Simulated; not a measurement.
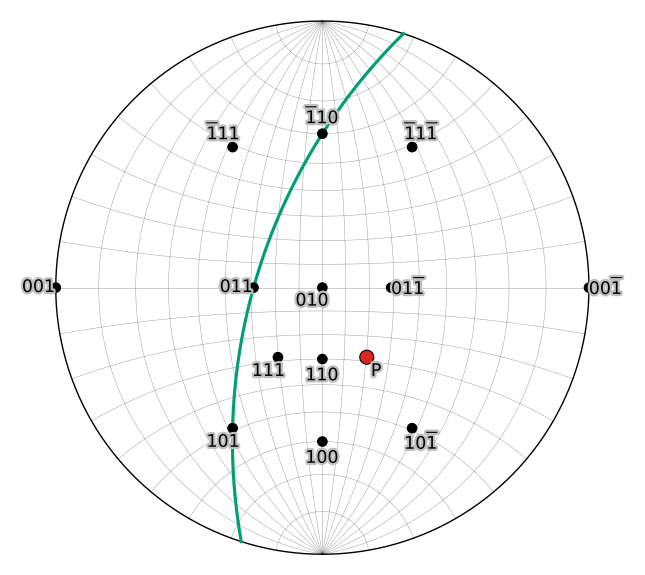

For Be, a calculation's input that goes back to an entry of the Crystallography Open Database (an earlier step may have relaxed or displaced it): stereographic projection of plane normals (upper hemisphere) centred on (0 1 0). Symmetry computed with spglib at a tolerance of 0.002 Å; standard conventional cell.

a = 2.300 Å, b = 2.300 Å, c = 3.601 Å, α = 90.00°, β = 90.00°, γ = 120.00°.

Q: Index the pole marked P.

A: P is (1 1 −1), in four indices (1 1 −2 −1), 34.4° from the centre.

Q: Which zone does the coloured great circle trace?

A: The zone [1 1 −1]: its poles satisfy h + k − l = 0.

Q: What is the angle between the normals of (0 1 1) and (−1 1 1), and what are their d_hkl = 1/|g|?

A: 51.9°; d = 1.743 Å and 1.743 Å.

Time and hardware: the PBE+D3(BJ) single point behind this (18 atoms in its input) took 1.7 s of wall time on 4 threads (processor not recorded). The program was a development build.
